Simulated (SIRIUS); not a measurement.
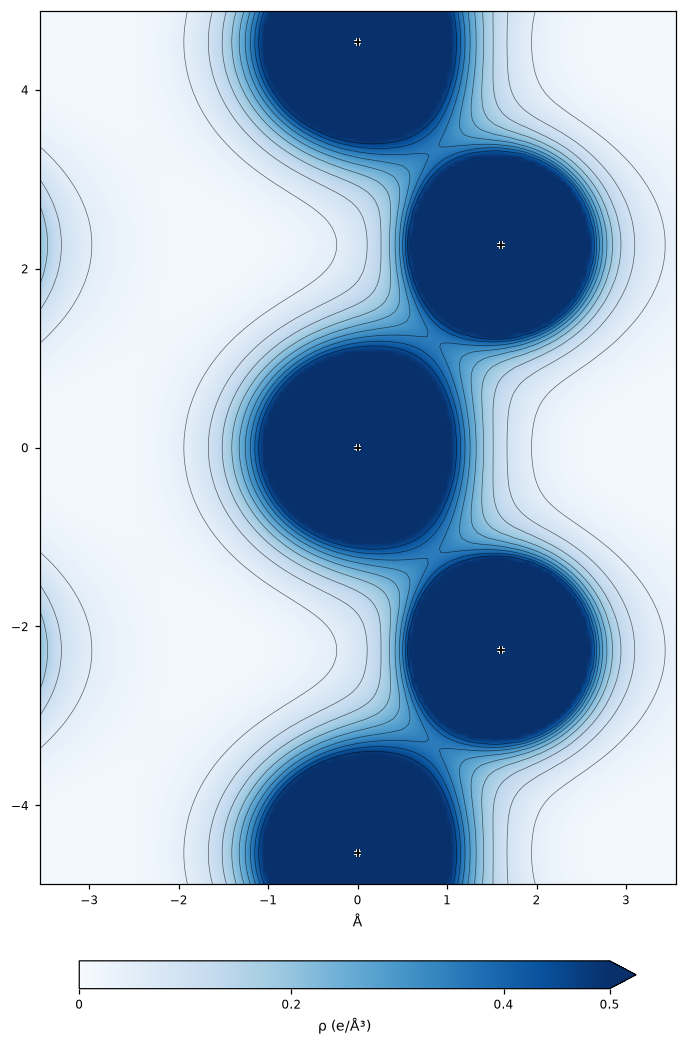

The total electron density on a plane through atoms (crosses mark nuclei in the plane).

These are results of SIRIUS, Kohn-Sham DFT of a periodic cell, PBEsol, all-electron FP-LAPW, not measurements.

Candidates:
A. CdTe, a = 6.41 Å, b = 6.41 Å, c = 6.41 Å, α = 90.00°, β = 90.00°, γ = 90.00°. Space group F-43m.
B. RbAu, a = 4.10 Å, b = 4.10 Å, c = 4.10 Å, α = 90.00°, β = 90.00°, γ = 90.00°. Space group Pm-3m.
C. ZnSe, a = 5.67 Å, b = 5.67 Å, c = 5.67 Å, α = 90.00°, β = 90.00°, γ = 90.00°. Space group F-43m.

### Which candidate gave the map?

Candidate A: CdTe on the (011) plane of the conventional cell, which holds Te and Cd. Cd–Te (2.78 Å): the density is about 0.37 e/Å³ at the midpoint.

Timing: 3 timed runs behind this (PBEsol single point; inputs of 2 atoms) took 53 s to 2.9 min of wall time each, on one thread of Arm Neoverse V2 or Intel Xeon at 2.5 GHz (Skylake/Cascade Lake). The hosts were shared, so the times are rough.
